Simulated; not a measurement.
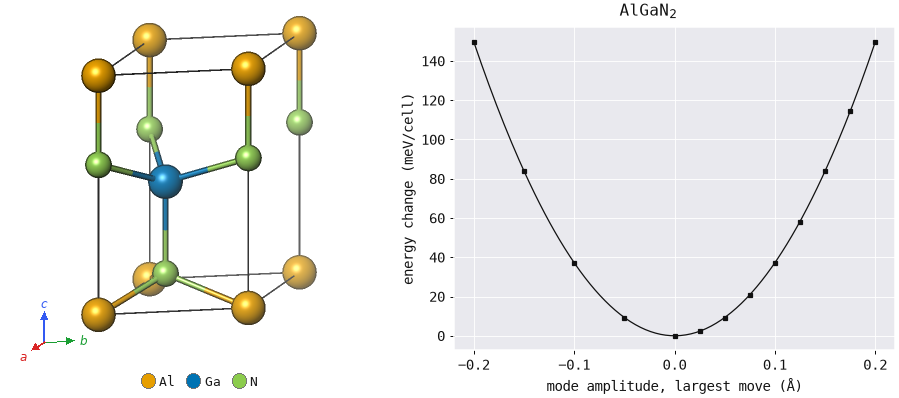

The figure shows the energy change against mode amplitude for AlGaN₂, space group P3m1 (No. 156). The cell is drawn beside the plot.

The given structure:
```
CELL_PARAMETERS angstrom
3.11940 0.00000 0.00000
-1.55970 2.70148 0.00000
0.00000 0.00000 5.05209
ATOMIC_POSITIONS crystal
Al 0.00000 0.00000 0.99952
Ga 0.66667 0.33333 0.49720
N 0.66667 0.33333 0.11284
N 0.00000 0.00000 0.62684
```

Displacement pattern for amplitude 1 (x, y, z for each atom, in the order of the cell):
| atom | x | y | z |
| --- | --- | --- | --- |
| Al1 | 1.00 | 0.00 | 0.00 |
| Ga2 | −0.51 | 0.00 | 0.00 |
| N3 | 0.94 | 0.00 | 0.00 |
| N4 | −0.35 | 0.00 | 0.00 |

Computed with an electronic-structure code: a normal mode of the cell frozen into a crystal at growing amplitude, by plane-wave density functional theory with PAW datasets, free energies less that of the undisturbed cell, pressure positive in compression; scalar-relativistic. Level: LDA, no spin polarisation.

wave cutoff 420 eV; k mesh 12×12×6; occupations Gaussian; smearing width 0.05 eV; k shift (0, 0, 0) (mesh steps); start relaxed.

The points at mode amplitude −0.15, −0.05, 0.1 and 0.2 follow from computed ones by symmetry.

From this curve and the settings, what does the calculation give for the force along the mode, pressure and gap on the k mesh at the same points?

The force along the mode falls from 1.51 eV/Å at mode amplitude −0.200 Å to −1.51 eV/Å at 0.200 Å, and changes sign near 0.000 Å. The pressure goes from −0.665 GPa at mode amplitude −0.200 Å to −0.665 GPa at 0.200 Å, not monotonically, with a high of −0.002 GPa at 0.000 Å. The gap on the k mesh stays open and runs from 2.842 eV at mode amplitude −0.200 Å to 2.842 eV at 0.200 Å, with its largest value, 3.087 eV, at 0.000 Å.

| mode amplitude, largest move (Å) | force along the mode (eV/Å) | pressure (GPa) | gap on the k mesh (eV) |
| --- | --- | --- | --- |
| −0.200 | 1.51 | −0.665 | 2.842 |
| −0.150 | 1.12 | −0.387 | 2.917 |
| −0.100 | 0.75 | −0.177 | 2.983 |
| −0.050 | 0.37 | −0.046 | 3.040 |
| 0.000 | 0.00 | −0.002 | 3.087 |
| 0.025 | −0.19 | −0.013 | 3.065 |
| 0.050 | −0.37 | −0.046 | 3.040 |
| 0.075 | −0.56 | −0.101 | 3.013 |
| 0.100 | −0.75 | −0.177 | 2.983 |
| 0.125 | −0.93 | −0.273 | 2.951 |
| 0.150 | −1.12 | −0.387 | 2.917 |
| 0.175 | −1.31 | −0.519 | 2.881 |
| 0.200 | −1.51 | −0.665 | 2.842 |

Cost: 8 of the runs behind this (LDA single point; inputs of 4 atoms) took 6.2 to 23 s of wall time each (median 16 s), on 2 threads of Arm Neoverse V1 or Intel Xeon at 2.5 GHz (Skylake/Cascade Lake). Launch command: `dft run input.yaml --threads 2 --pin off --max-ram 5120MiB --backend cpu --events-out ev --progress --plain --runs-dir out`. The hosts were shared with other jobs. The program was a development build.
